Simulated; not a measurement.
Cu$_{2}$Sb: several calculations on one system

**1. Relaxation**

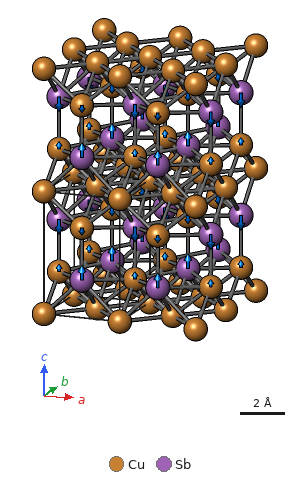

A relaxation of a crystal of Cu$_{2}$Sb (set up in P4/nmm). The starting structure is drawn; blue arrows show the displacements (the part carried along by the change of the cell is left out), magnified 50 times.

The picture is a ball-and-stick view of the cell of the calculation, repeated 2 × 2 × 2 with one cell outlined, seen slightly off an axis.

Case: relaxed at 20 GPa.

These are results of DFT PBEsol, scalar-relativistic, plane waves, PAW, not measurements.

Input
```yaml
crystal:
  lattice:
    - [3.7598948669, 0.0, 0.0]
    - [0.0, 3.7598948669, 0.0]
    - [0.0, 0.0, 5.8369971403]
  atoms:
    - { symbol: Cu, position: [0.0, 0.0, 0.0] }
    - { symbol: Cu, position: [0.5, 0.5, 0.0] }
    - { symbol: Cu, position: [0.0, 0.5, 0.2671211056] }
    - { symbol: Cu, position: [0.5, 0.0, 0.7328788944] }
    - { symbol: Sb, position: [0.0, 0.5, 0.6934672156] }
    - { symbol: Sb, position: [0.5, 0.0, 0.3065327844] }
basis:
  ecutwfc: 420
kpoints:
  mp_grid: { grid: [10, 10, 6] }
hamiltonian:
  xc: pbesol
scf:
  occupations: { method: gaussian, width: 0.1 }
output:
  forces: true
  stress: true
  eigenvalues: true
relax:
  adjacent_minimum: "off"
  f_tol: 0.008
  max_steps: 50
  cell: { stress_tol: 0.08, p_target: 20.0 }
```

Launched with:
```bash
dft run input.yaml --threads 1 --pin off --max-ram 2560MiB --backend cpu --events-out ev --progress --plain --runs-dir out
```

**Atoms of which element are displaced furthest, and by how much?**

Antimony: up to 0.015 Å, against 0.008 Å for copper.

**What did the optimiser do to the structure, and how much energy did it gain?**

After 3 accepted moves (4 points after the start) the energy has fallen by 9.6 meV per atom. With the target pressure of 20 GPa, the enthalpy E + pV changes by −1.3 meV per atom. The largest force component goes from 0.25 to 0.0021 eV/Å. The pressure goes from 21.41 to 19.99 GPa. The SCF was repeated once at an unchanged geometry on a basis and grid sized afresh for the cell, which shifted the energy by less than 0.05 meV per atom at most. The largest moves relative to the cell, 0.015 Å, are those of Sb5 and Sb6. Sb5 goes along −c. Largest moves by element: Sb 0.015 Å, Cu 0.008 Å. The drawn cell changes as follows: a = b 3.760 → 3.754 Å (−0.2 %), c 5.837 → 5.884 Å (+0.8 %); the volume changes by +0.5 %. Some distances before and after: Cu1–Sb5 2.595 → 2.614 Å, Cu1–Cu3 2.442 → 2.453 Å, Cu1–Cu2 2.659 → 2.654 Å. The space group stays P4/nmm (No. 129). The run took 65 s on 1 thread of Intel(R) Xeon(R) 6975P-C (Granite Rapids), with other jobs on the host, peak memory 0.63 GiB.

**2. Relaxation**

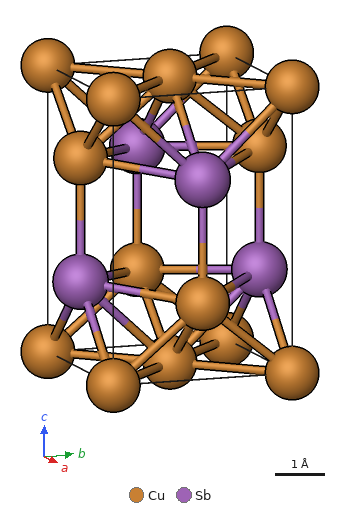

Solid Cu$_{2}$Sb (set up in P4/nmm), before the relaxation. Style: ball-and-stick. Shown: the cell of the calculation, slightly off an axis.

Case: relaxed at 5 GPa.

Level of theory: DFT PBEsol, scalar-relativistic, plane waves, PAW.

The input:
```yaml
crystal:
  lattice:
    - [3.8981377337, 0.0, 0.0]
    - [0.0, 3.8981377337, 0.0]
    - [0.0, 0.0, 5.9691319349]
  atoms:
    - { symbol: Cu, position: [0.0, 0.0, 0.0] }
    - { symbol: Cu, position: [0.5, 0.5, 0.0] }
    - { symbol: Cu, position: [0.0, 0.5, 0.2646002406] }
    - { symbol: Cu, position: [0.5, 0.0, 0.7353997594] }
    - { symbol: Sb, position: [0.0, 0.5, 0.6965423465] }
    - { symbol: Sb, position: [0.5, 0.0, 0.3034576535] }
basis:
  ecutwfc: 420
kpoints:
  mp_grid: { grid: [10, 10, 6] }
hamiltonian:
  xc: pbesol
scf:
  occupations: { method: gaussian, width: 0.1 }
output:
  forces: true
  stress: true
  eigenvalues: true
  write_density: true
  write_potential: true
  elf: true
  volumetric_format: npy
relax:
  adjacent_minimum: "off"
  f_tol: 0.008
  max_steps: 50
  cell: { stress_tol: 0.08, p_target: 5.0 }
```

Launched with:
```bash
dft run input.yaml --threads 1 --pin off --max-ram 2560MiB --backend cpu --events-out ev --progress --plain --runs-dir out
```

Q: What does the optimiser find from here?

A: After 3 accepted moves (5 points after the start) the energy has fallen by 3.7 meV per cell of the calculation. With the target pressure of 5 GPa, the enthalpy E + pV changes by −1.8 meV per cell of the calculation. The largest force component goes from 0.099 to 0.00081 eV/Å. The pressure goes from 5.35 to 5.03 GPa. The SCF was repeated twice at an unchanged geometry on a basis and grid sized afresh for the cell, which shifted the energy by 0.1 meV per cell of the calculation at most. The largest moves relative to the cell, 0.008 Å, are those of Cu3 and Cu4. Cu3 goes along +c. By element the largest moves are Cu 0.008 Å, Sb 0.008 Å. The volume changes by +0.1 %, with a = b 3.898 → 3.890 Å (−0.2 %), c 5.969 → 5.997 Å (+0.5 %). Among the contacts that change: Cu1–Sb5 2.661 → 2.669 Å, Cu1–Cu3 2.509 → 2.516 Å, Cu1–Cu2 2.756 → 2.751 Å, Cu3–Sb6 2.766 → 2.761 Å. The space group stays P4/nmm (No. 129). Cost: 82 s on 1 thread of Intel(R) Xeon(R) 6975P-C (Granite Rapids), with other jobs on the host, peak memory 0.66 GiB.

**3. A change**

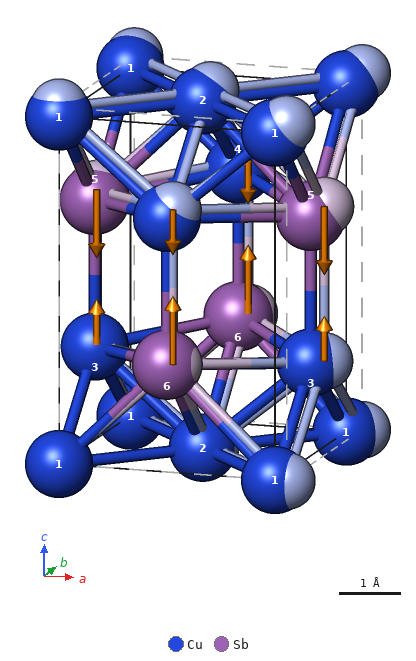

A crystal of Cu₂Sb (set up in P4/nmm), drawn pale, and a changed version of it, drawn solid. The orange arrows show how the atoms are displaced (without the part that the change of the cell carries along), magnified 30 times. The picture is a ball-and-stick view of the cell of the calculation, seen slightly off an axis.

Level of theory: DFT PBEsol, scalar-relativistic, plane waves, PAW. Set-up: plane-wave cutoff 420 eV; k-point mesh 10 × 10 × 6; occupations gaussian; smearing width 0.1 eV; no spin polarisation.

Describe the change and its computed effect.

Answer. The crystal is put under a hydrostatic pressure of 20 GPa. Cell and atoms are relaxed at that pressure. The drawn cell changes as follows: a = b 3.958 → 3.754 Å (−5.1 %), c 6.042 → 5.884 Å (−2.6 %); the volume changes by −12.4 %. The largest moves relative to the cell, 0.039 Å, are those of Sb5 and Sb6. Sb5 goes along −c. By element the largest moves are Sb 0.039 Å, Cu 0.026 Å. Some distances before and after: Cu–Cu 2.798 → 2.654 Å, Cu–Sb 2.808 → 2.665 Å, Cu–Sb 2.619 → 2.486 Å, Cu–Cu 2.542 → 2.453 Å. The space group stays P4/nmm (No. 129). It costs 107 meV per atom. The pressure goes from 0.0 to 20.0 GPa.

**4. Series**

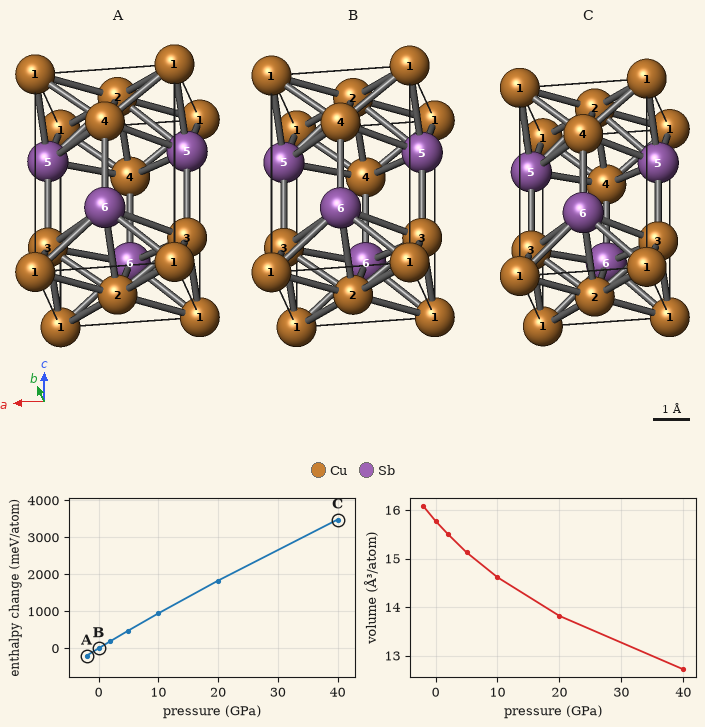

Members of a series of calculations on solid Cu2Sb (set up in P4/nmm), marked on the first curve. Style: ball-and-stick. Shown: the cell of the calculation, from a free direction.

All numbers below come from an electronic-structure code, DFT PBEsol, scalar-relativistic, plane waves, PAW. Set-up: plane-wave cutoff 420 eV; k-point mesh 10 × 10 × 6; occupations gaussian; smearing width 0.1 eV; no spin polarisation.

Describe the series.

Answer. The structure is relaxed at several pressures. A (pressure −2.0 GPa): enthalpy change −199 meV/atom, volume 16.08 Å³ per atom. B (pressure 0.0 GPa): enthalpy change 0.0 meV/atom, volume 15.77 Å³ per atom. C (pressure 40.0 GPa): enthalpy change 3483 meV/atom, volume 12.72 Å³ per atom. The rest compares A with C. Cell: a = b 3.988 → 3.634 Å (−8.9 %), c 6.069 → 5.778 Å (−4.8 %). Volume −20.9 %. Some distances before and after: Cu–Cu 2.820 → 2.570 Å, Cu–Sb 2.829 → 2.582 Å, Cu–Sb 2.643 → 2.412 Å.
